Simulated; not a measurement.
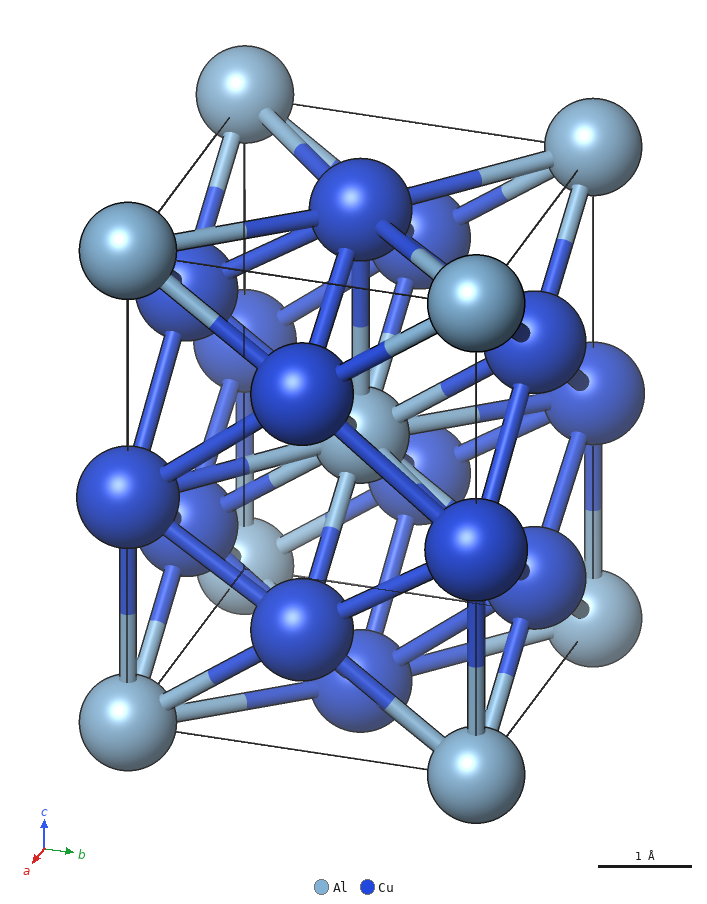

The image is a ball-and-stick drawing of a crystal, viewed from a general direction. The wireframe shows the conventional unit cell. Cell: a = 3.983 Å, b = 3.983 Å, c = 5.719 Å, α = 90.00°, β = 90.00°, γ = 90.00°.

What does the picture show?

The formula is AlCu3. It is body-centred tetragonal, space group I4mm (No. 107). Cell content: 2 Al, 6 Cu, that is 2 formula units. Numbers of contacts at bonding distance: Al 13 and Cu 8 to 13 (mean 9.7). Not all metal-metal contacts are counted.

The starting point was a structure listed in the Materials Project. The cell was then strained or its atoms displaced on purpose. It went into a calculation with the program.

At this level of theory the cell isn't at rest (compressed, at 18 GPa and force components up to 1.2 eV/Å), so its distances can differ from those at equilibrium, the more so the softer the solid.

The PBE single point behind this (4 atoms in its input) took 14 s on one thread (processor not recorded). The program was a development build.
